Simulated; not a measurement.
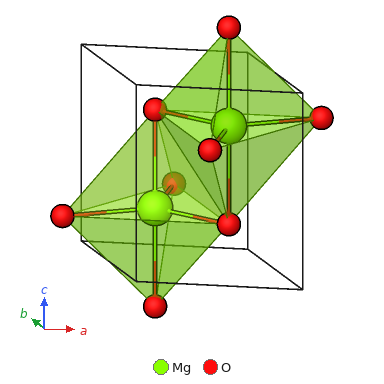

System: MgO, space group P6_3/mmc (No. 194). The picture shows the cell.

Starting cell:
```yaml
crystal:
  lattice:
    - [3.48638, 0.00000, 0.00000]
    - [-1.74319, 3.01929, 0.00000]
    - [0.00000, 0.00000, 4.17804]
  atoms:
    - { symbol: Mg, position: [0.66667, 0.33333, 0.75000] }
    - { symbol: Mg, position: [0.33333, 0.66667, 0.25000] }
    - { symbol: O, position: [0.66667, 0.33333, 0.25000] }
    - { symbol: O, position: [0.33333, 0.66667, 0.75000] }
```

Calculation: one atom of a crystal moved over a plane, all else fixed, by plane-wave density functional theory with PAW datasets, free energies less that of the undisturbed cell. Level: r2SCAN, no spin polarisation.

wave cutoff 500 eV; k mesh 6×6×6; occupations cold smearing; smearing width 0.02 eV; k shift (0, 0, 0) (mesh steps); start as given; moved atom 3; direction 1 (0.7071, 0.7071, 0) (Cartesian unit vector); direction 2 (0, 0, 1) (Cartesian unit vector).

Describe the result: the map of the energy change over displacement d2 and displacement d1. The grid: displacement d2 −0.3, −0.15, 0, 0.15, 0.3 Å; displacement d1 −0.3, −0.15, 0, 0.15, 0.3 Å.

At the origin the energy is lower than all eight neighbouring grid points, so a minimum lies at or close to the given structure. The energy change is least, 0.00 eV/cell, at displacement d2 of 0 Å and displacement d1 of 0 Å, and largest, 1.16 eV/cell, at displacement d2 of −0.3 Å and displacement d1 of 0.3 Å (and at equivalent points).

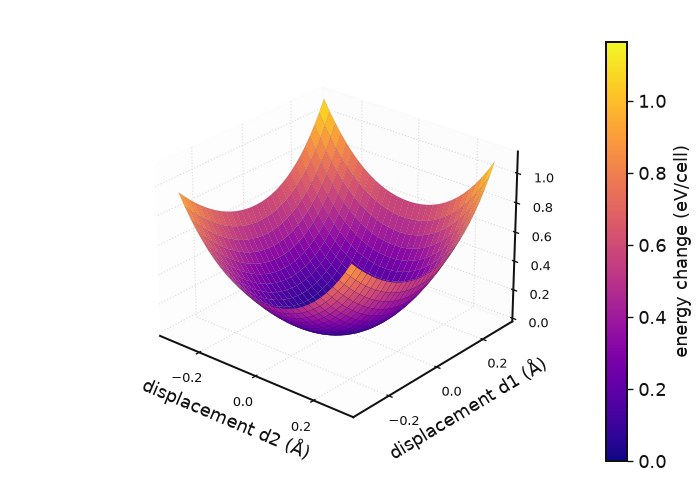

Caveats: reference crystal is not relaxed.

Timing: 15 of the runs behind this (r2SCAN single point; inputs of 4 atoms) took 6.3 to 30 s of wall time each (median 27 s), on one thread of AMD EPYC (Zen 3). Launch command: `dft run input.yaml --threads 1 --pin off --max-ram 2560MiB --backend cpu --events-out ev --progress --plain --runs-dir out`. The hosts were shared, so the times are rough. The program was a development build.
